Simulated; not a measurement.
System: Hg.

The calculation's input:

```
crystal:
  lattice:
    - [2.0809528855, -2.6180246879, 0.0]
    - [2.0809528855, 2.6180246879, 0.0]
    - [-2.0719508028, 0.0, 2.8331579683]
  atoms:
    - { symbol: Hg, position: [0.0, 0.0, 0.0] }
hamiltonian:
  xc: pbe
  pseudopotentials: { kind: paw }
kpoints:
  mp_grid: { grid: [9, 9, 9] }
scf:
  occupations: { method: fermi_dirac, width: 0.05 }
output:
  forces: true
  stress: true
  eigenvalues: true
  write_density: true
  write_potential: true
  elf: true
  volumetric_format: npy
```

Launched as:

```sh
dft run input.yaml --threads 2 --pin off --max-ram 5120MiB --backend cpu --events-out ev --progress --plain --runs-dir out
```

Below, planes, directions and counts refer to the standardised cell (a = 4.16 Å, b = 5.24 Å, c = 5.67 Å, α = 90.00°, β = 89.82°, γ = 90.00°).

Space group C2/m; a cell that goes back to a database of computed crystals (as listed there, or changed since), not necessarily the ambient phase.

Theory: Kohn-Sham DFT of a periodic cell, PBE, built-in PAW.

What will maps of the valence pseudo-density and electron localisation function show?

Answer. Hg–Hg (3.34 Å): the density is about 0.12 e/Å³ at the midpoint; the ELF is about 0.10 at the midpoint; no localised pair shows between them.
Hg–Hg (3.51 Å): ρ is about 0.09 e/Å³ halfway; the ELF is about 0.10 at the midpoint (no localised pair shows between them).

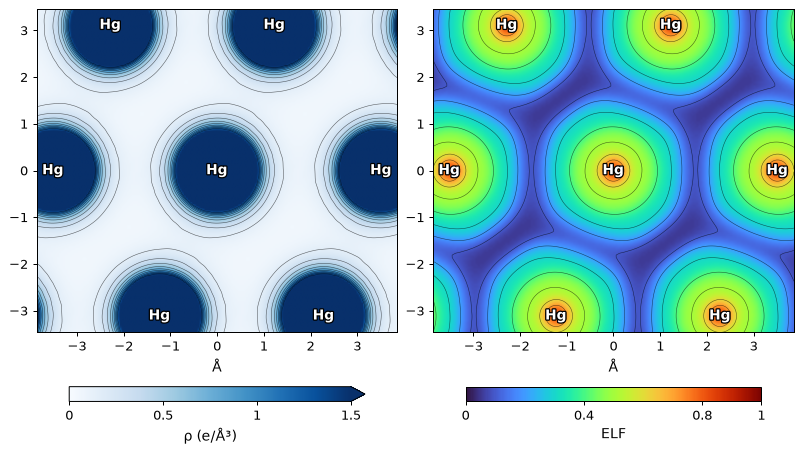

Computed valence pseudo-density and electron localisation function on the (111) plane of the standardised cell, in this order. 

In a PAW calculation such maps are meaningful between the atoms, not at the nuclei.

Cost: the PBE single point behind this took 3.4 s of wall time on 2 threads of Intel Xeon at 2.7 GHz, with a peak memory of 0.38 GiB. The host was shared, and the program was a development build.
